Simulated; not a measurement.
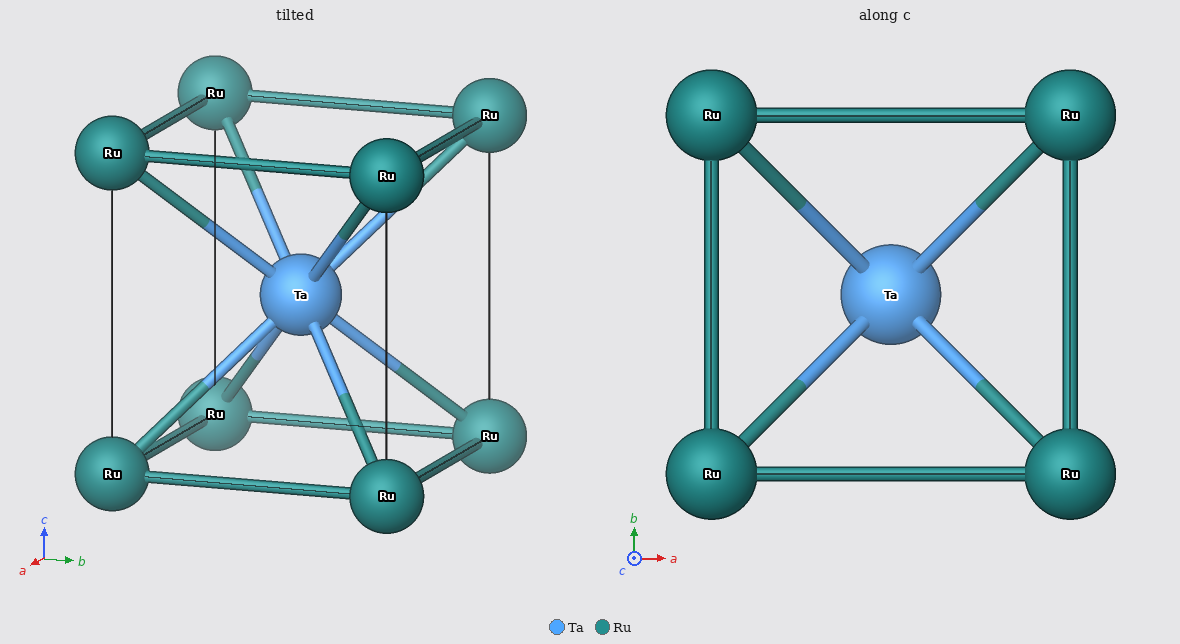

Crystal structure, ball-and-stick style, seen slightly off an axis and along the c axis. Thin lines show the conventional unit cell, with boundary atoms drawn in all their periodic places.

Unit-cell dimensions: a = 3.071 Å, b = 3.071 Å, c = 3.444 Å, α = 90.00°, β = 90.00°, γ = 90.00°.

Work out the formula from the picture.

TaRu. The cell holds 1 Ta, 1 Ru, counting shared atoms by their share.

Give the space group.

P4/mmm (No. 123), with Ta on 1d and Ru on 1a.

Describe the connectivity.

The bonds build a three-dimensional framework.

It goes back to a structure listed in the Materials Project. The cell was then strained or its atoms displaced on purpose. It was run through an electronic-structure code as a DFT input.

At this level of theory the cell isn't at rest (stretched, at -8 GPa), so its distances can differ from those at equilibrium, the more so the softer the solid.

Cost: the run behind this (2 atoms in its input) took 9.5 s of wall time on one thread (processor not recorded). Command: `dft run input.yaml --threads 1 --pin off --max-ram 2048MiB --backend cpu --events-out ev --progress --plain --runs-dir out`. The program was a development build.
